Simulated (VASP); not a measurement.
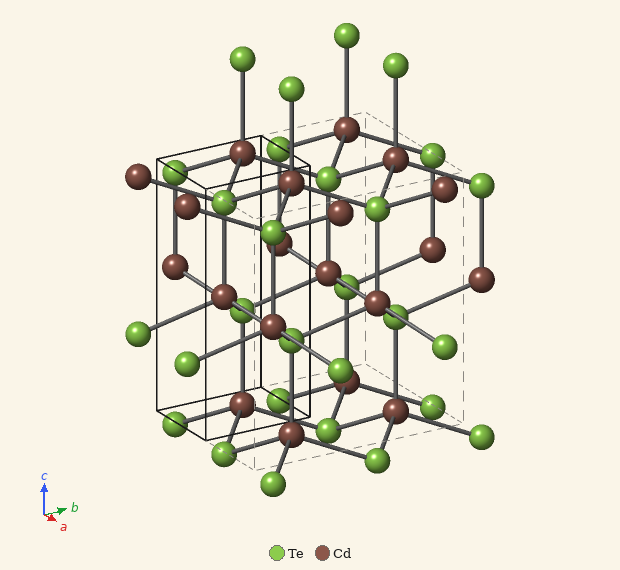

The compound is CdTe (space group P6_3mc, No. 186), taken as a cell listed in the Materials Project, as set up for an electronic-structure calculation.

Bonds are taken as Cd–Te below 3.2 Å; no other contact counts. Simplification: prune 0- and 1-connected atoms, fold 2-connected ones into links.

What kind of net remains, and which atoms are its nodes?

A uninodal 4-connected, three-periodic net: Te and Cd are 4-connected nodes.

Does the net have a name?

It is the lon net, known from lonsdaleite, wurtzite and tridymite.

Is the net interpenetrated?

It is a single net, without interpenetration.

How many nodes does the smallest cycle have?

Six.

Timing: the PBE single point behind this (4 atoms in its input) needed 67 s on one MPI rank of Intel Xeon Platinum 8488C (Sapphire Rapids). Launch command: `mpirun -np 1 vasp_std > vasp.out`. The host was shared with other jobs.
